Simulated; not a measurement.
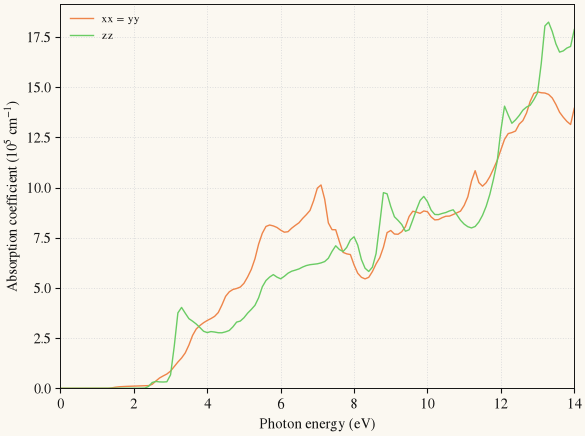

Optical absorption coefficient from interband transitions, 28×28×28 mesh, 0.1 eV broadening.

Structure: CoO, space group I4/mmm, 2 atoms in the cell.

DFT PBE+U, scalar-relativistic, plane waves, PAW, Ueff = 3.32 eV on Co d, spin-polarised, 16×16×16 k mesh, Gaussian smearing of 0.01 eV.

Where does absorption set in?

The smallest direct gap is 1.39 eV; the absorption coefficient reaches a twentieth of its peak at about 3.0 eV, so absorption builds up slowly above the gap.

What does the number of distinct curves say about the crystal?

Two diagonal components agree and the third differs: the response is uniaxial.

Independent particles: no excitons or local fields.

Timing: a run of the PBE+U single point behind this (2 atoms in its input) needed 8.9 min (wall time) on one thread of Intel Xeon at 2.7 GHz, with a peak memory of 2.2 GiB. The host was shared, and the program was a development build.
